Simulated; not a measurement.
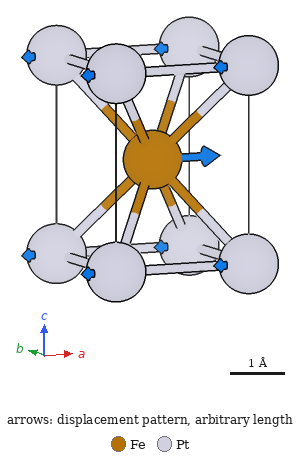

The lowest optical mode of a crystal of FePt, space group P4/mmm (No. 123), at the zone centre. The blue arrows give the relative displacements of the atoms. The picture is a ball-and-stick view of the cell of the calculation, seen from a free direction.

Method: DFT PBE, scalar-relativistic, plane waves, PAW. Set-up: plane-wave cutoff 420 eV; k-point mesh 20 × 20 × 14; occupations gaussian; smearing width 0.2 eV; collinear spin.

The frequencies depend somewhat on the k-mesh and the smearing.

Is this crystal at a minimum with respect to the drawn distortion?

Answer. Yes: this softest mode has a real frequency, and so have all others here. That speaks for this wave vector alone: the rest of the zone isn't judged here. This is the E_u mode (doubly degenerate; one member of the set is drawn) at 157 cm⁻¹, the lowest optical level, infrared-active by symmetry. The Fe sublattice moves against the Pt sublattice, along a; the kinetic energy is shared as Fe 78 %, Pt 22 %. In this calculation the crystal has no gap, so free carriers would screen its infrared response.

Cost: the PBE phonon run behind this needed 15 min of wall time on one thread of Arm Neoverse V2, with a peak memory of 2 GiB. Command: `dft run input.yaml --threads 1 --pin off --max-ram 2560MiB --backend cpu --events-out ev --progress --plain --runs-dir out`. The host was shared with other jobs. The program was a development build.
